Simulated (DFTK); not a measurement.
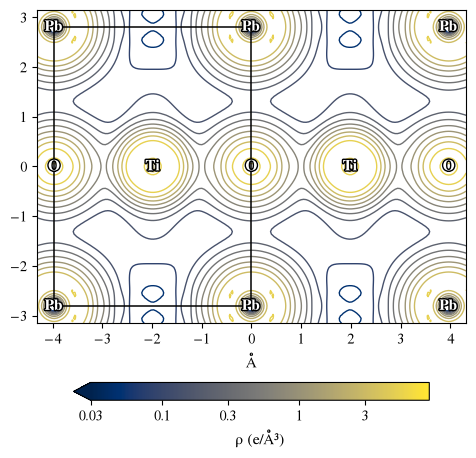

TiPbO3. Valence electron density on the (101̄) plane of the conventional cell.

Space group Pm-3m; a structure from a database of computed crystals, not necessarily the ambient phase.

The calculation used DFTK Kohn-Sham DFT of a periodic cell, PBE, dojo.nc.sr.PBE.v0_4_1.standard.upf in DFTK.

In a pseudopotential calculation such maps are meaningful between the atoms, not at the nuclei.

### Interpret the plot.

- Atoms in the plane: Pb, Ti and O.
- Ti–O (1.98 Å): the density is about 0.61 e/Å³ at the midpoint.
- Pb–O (2.81 Å): the density is about 0.18 e/Å³ at the midpoint.
- Between the atoms the lowest density in this plane is 0.02 e/Å³.

### Does the calculation make it a metal, or give it a gap?

It is gapped, with a Kohn–Sham gap of 1.9 eV on the k-point mesh (the band edges may lie off the mesh, which would make the gap smaller).

Cost: the PBE single point behind this (5 atoms in its input) took 4 min of wall time on one thread of Intel Xeon Platinum 8259CL (Skylake/Cascade Lake). The command was `julia --threads=1 run.jl`. The host was shared with other jobs, which can slow a run.
